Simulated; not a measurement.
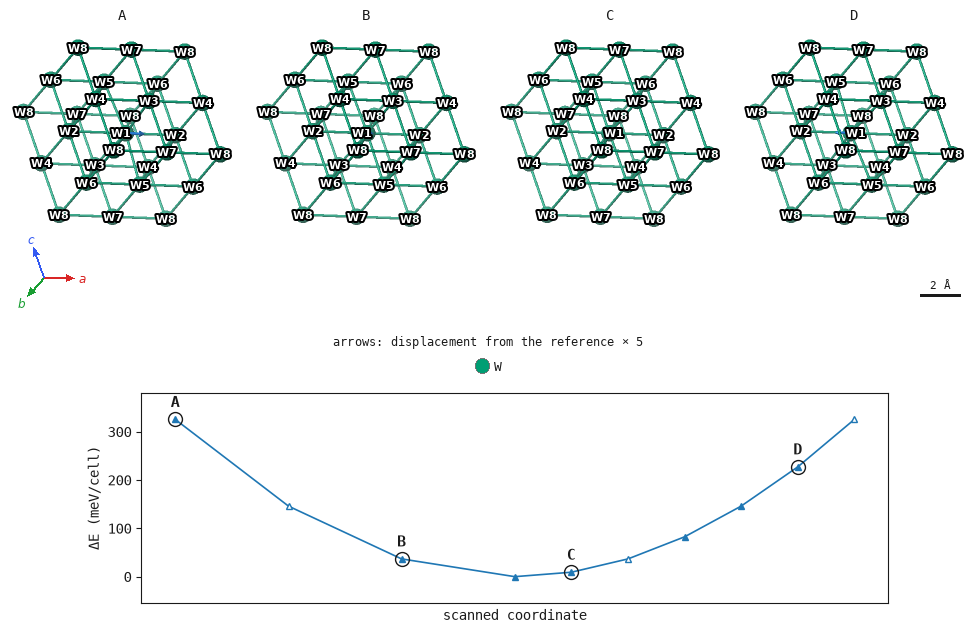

A scan of a crystal of W (Im-3m) along one coordinate. Hollow markers are points alike by symmetry, not computed again. Style: ball-and-stick. Shown: the cell of the calculation, from a free direction. Blue arrows: displacements from the reference.

All numbers below come from DFT PBE, scalar-relativistic, plane waves, PAW. Set-up: plane-wave cutoff 420 eV; k-point mesh 10 × 10 × 10; occupations gaussian; smearing width 0.15 eV; no spin polarisation. Energies (free energies at the smearing named) are counted from the cell as listed in its source, which wasn't relaxed.

Question: What is being scanned?

Answer: W1 (one in each cell of 8 atoms) is moved towards the nearest copy of atom 2 (W) at 2.767 Å, all else fixed. In the frames the displacement is −0.20 Å (A), −0.0667 Å (B), 0.0333 Å (C), 0.1667 Å (D). The lowest computed point lies at the displacement 0.00 Å (0 meV/cell). At the ends of the scan the energy is 325 meV/cell (−0.20 Å) and 325 meV/cell (0.20 Å). A fit over the points gives a curvature at zero of about 17 eV/Å². The well is symmetric. At the highest point the shortest interatomic distance is 2.57 Å, against 2.77 Å in the reference. The distortion takes the space group from Im-3m to R3m.

Cost: 7 of the runs behind this (PBE single point; inputs of 8 atoms) took 19 to 64 s of wall time each (median 61 s), on 2 threads of Intel Xeon at 2.5 GHz (Skylake/Cascade Lake). Launch command: `dft run input.yaml --threads 2 --pin off --max-ram 5120MiB --backend cpu --events-out ev --progress --plain --runs-dir out`. The hosts were shared, and the program was a development build.
